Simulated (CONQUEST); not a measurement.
# A series of single points on W

System: W (Fm-3m, 2 atoms in the cell).
Method: Kohn-Sham DFT of a periodic cell, PBE, PseudoDojo NC PBE, no spin polarisation (CONQUEST 1.3).

The 7 runs differ only in the geometry, by an even scaling of the cell at fixed fractional positions. The structure derives from an entry of the Crystallography Open Database.

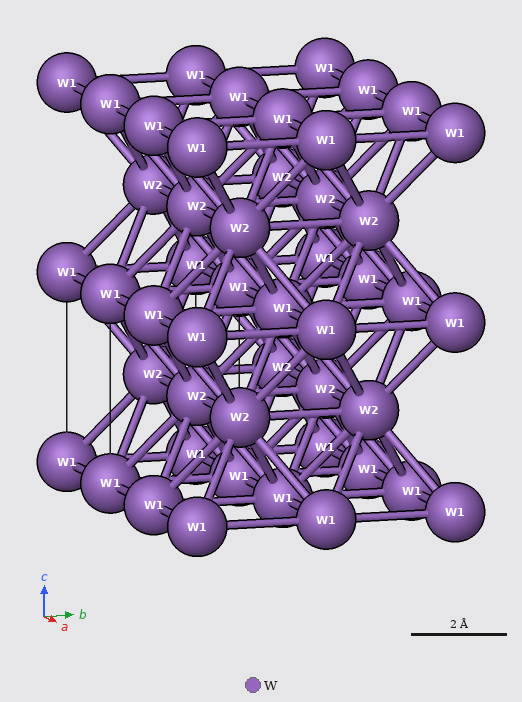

Figure 1. The structure of run 4 (ball-and-stick view of the cell of the calculation, repeated 3 × 2 × 2, seen slightly off an axis; atoms are numbered from 1 in the order of the input).

## Input of run 4
```
IO.Title W
IO.Coordinates coords.dat
IO.FractionalAtomicCoords T
IO.Iprint 2
IO.Iprint_init 1
General.NumberOfSpecies 1
General.PseudopotentialType hamann
AtomMove.TypeOfRun static
AtomMove.FullStress T
Grid.PointsAlongX 32
Grid.PointsAlongY 32
Grid.PointsAlongZ 40
DM.SolutionMethod diagon
Diag.MPMesh T
Diag.GammaCentred T
Diag.MPMeshX 9
Diag.MPMeshY 9
Diag.MPMeshZ 7
Diag.kT 0.00183747
minE.SCTolerance 1e-6
SC.MaxIters 100
IO.AtomChargeOutput T
%block ChemicalSpeciesLabel
1 183.850 W
%endblock
```

Command:
```bash
Conquest
```

Lattice vectors (Å) and fractional positions of run 4:
```
   2.870854    0.000000    0.000000
   0.000000    2.870854    0.000000
   0.000000    0.000000    4.060000
W   0.000000  0.000000  0.000000
W   0.500000  0.500000  0.500000
```

Run 3 has the same physical settings and fractional positions; its lattice vectors (Å) are:
```
   2.851585    0.000000    0.000000
   0.000000    2.851585    0.000000
   0.000000    0.000000    4.032751
```

## Results, with one run withheld

```csv
run,volume per atom (Å³),"free energy per atom, from the lowest run given (meV)",pressure (GPa)
1,15.727,48.48,17.82
2,16.062,19.00,10.46
3,16.396,?,?
4,16.731,0.00,−1.59
5,17.065,9.04,−6.74
6,17.400,28.33,−11.50
7,17.735,57.00,−15.90
```

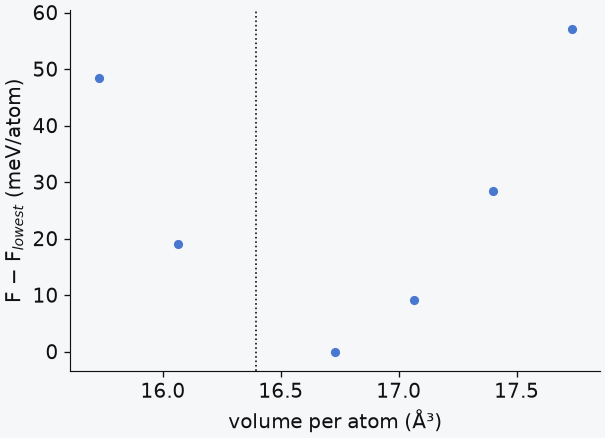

Figure 2. Free energy per atom of the runs given; the dotted line marks run 3.

Fit the runs given and predict run 3.

A cubic polynomial in V^(−2/3) (the Birch–Murnaghan form), fitted to the 6 runs given, misses them by at most 0.27 meV per atom. With x = V^(−2/3) − 0.15268 Å⁻², it reads F = 0.6018 − 2042.3 x + 1.4082e+06 x² − 1.2561e+06 x³ (meV per atom). At run 3 it gives 3.18 meV per atom, and the run itself gives 3.05. The slope of the fit gives a pressure −dF/dV of 4.36 GPa there, and the run prints 4.78 GPa. The two needn't agree exactly: the fit is approximate, and the printed stress carries an error of its own. The fit has its minimum at 16.643 Å³ per atom, where V d²F/dV² gives 283 GPa: the bulk modulus at this level, since symmetry fixes the shape and the positions.

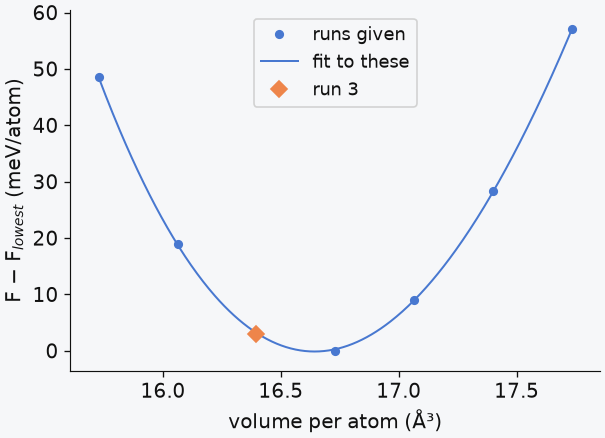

Figure 3. The fit and the withheld run.

## Some lines of the output (run 3)
```
[...]
          DFT Total Energy                 :      -151.639028440670785 Ha
          Free Energy (E-TS)               :      -151.648966911459326 Ha
          DFT Total Energy                 :      -151.647316746453981 Ha
          Free Energy (E-TS)               :      -151.648373224172587 Ha
          DFT Total Energy                 :      -151.647624240840571 Ha
          Free Energy (E-TS)               :      -151.648359363475407 Ha
          DFT Total Energy                 :      -151.647627212492125 Ha
          Free Energy (E-TS)               :      -151.648359666891764 Ha
          DFT Total Energy                 :      -151.647627547940573 Ha
          Free Energy (E-TS)               :      -151.648359403274611 Ha
          DFT Total Energy                 :      -151.647627331668474 Ha
      | Free Energy as E-TS      =      -151.648359403274611 Ha
      |* DFT total energy        =      -151.647627331668474 Ha
    force: Average pressure:      4.78215311 GPa
```

Notes: Spin–orbit coupling is left out, which matters for W. With a small basis of atomic orbitals these values can differ much from converged plane-wave results.

Time and hardware: 7 timed runs behind this (PBE equation of state) needed 73 to 91 s of wall time each (median 86 s), on one thread of Intel Xeon at 2.6 GHz (Ice Lake). The hosts were shared with other jobs, which can slow a run.
